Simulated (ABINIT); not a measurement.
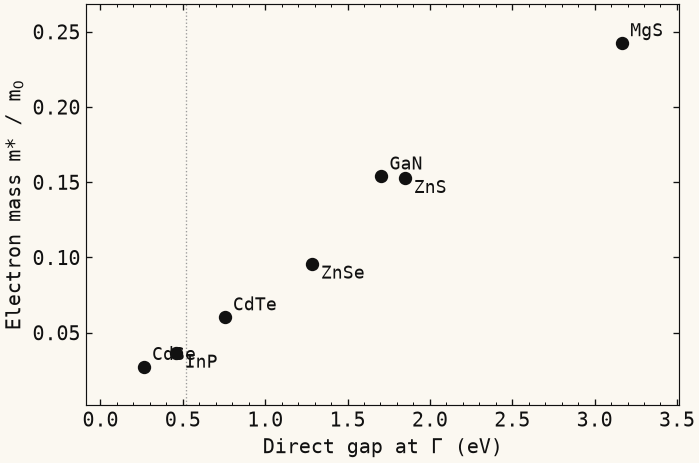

Electron mass at the conduction-band bottom at Γ (harmonic mean of the principal masses, from density-functional perturbation theory in ABINIT) against the direct gap on the same cell, functional and potentials, for zincblende compounds. No spin polarisation, no spin-orbit coupling; potentials: JTH PAW LDA v2.0, PseudoDojo NC SR LDA v0.4.1 standard, PseudoDojo NC SR PBE v0.4.1 standard, PseudoDojo NC SR PBEsol v0.4 stringent and PseudoDojo NC SR PBEsol v0.4.1 standard.

```csv
compound,functional,a (Å),gap at Γ (eV),m*/m0
CdSe,LDA,6.141,0.262,0.0274
InP,LDA,5.869,0.460,0.037
CdTe,PBEsol,6.410,0.753,0.060
ZnSe,PBE,5.668,1.287,0.096
GaN,PBEsol,4.507,1.705,0.154
ZnS,LDA,5.404,1.851,0.153
MgS,LDA,5.666,3.166,0.243
```

GaAs (PBE, a = 5.653 Å) has a gap of 0.517 eV (dotted line). Estimate its electron mass.

Answer. The two-band k·p rule m0/m* = 1 + Ep/Eg turns each pair into an energy Ep: CdSe 9.3, InP 12.1, CdTe 11.7, ZnSe 12.1, GaN 9.4, ZnS 10.3 and MgS 9.9 eV, with a median of 10.3 eV. Ep varies from compound to compound, so the gap fixes the mass only roughly. With the median, m*/m0 = 1/(1 + 10.3/0.517) = 0.048. The run gives 0.0300 (Ep = 16.7 eV), so the estimate is 60 % high.

This Ep is only what the two-band rule gives at this level of theory; tabulated Kane energies are larger. An understated gap makes such a mass too light. Spin-orbit coupling is left out, which matters for Te, In, Se and As. InP, GaAs and ZnSe: the cell was built from a pattern and not relaxed, so its bond lengths can be off. The usual form of CdSe is wurtzite, though both occur. The usual form of GaN is wurtzite. The usual form of MgS is rocksalt.

Time and hardware: 16 timed runs behind this (inputs of 2 atoms) took 10 s to 4.9 min of wall time each (median 26 s), on one thread of various AMD EPYC, Arm Neoverse and Intel Xeon processors. Of these: LDA single point (4 runs), 12 to 27 s each; PBEsol single point (2 runs), 18 to 91 s each; PBE single point (2 runs), 38 s to 2.3 min each. Launch command: `abinit run.abi > log 2>&1`. Each time covers all that its run computed. The hosts were shared, so the times are rough.
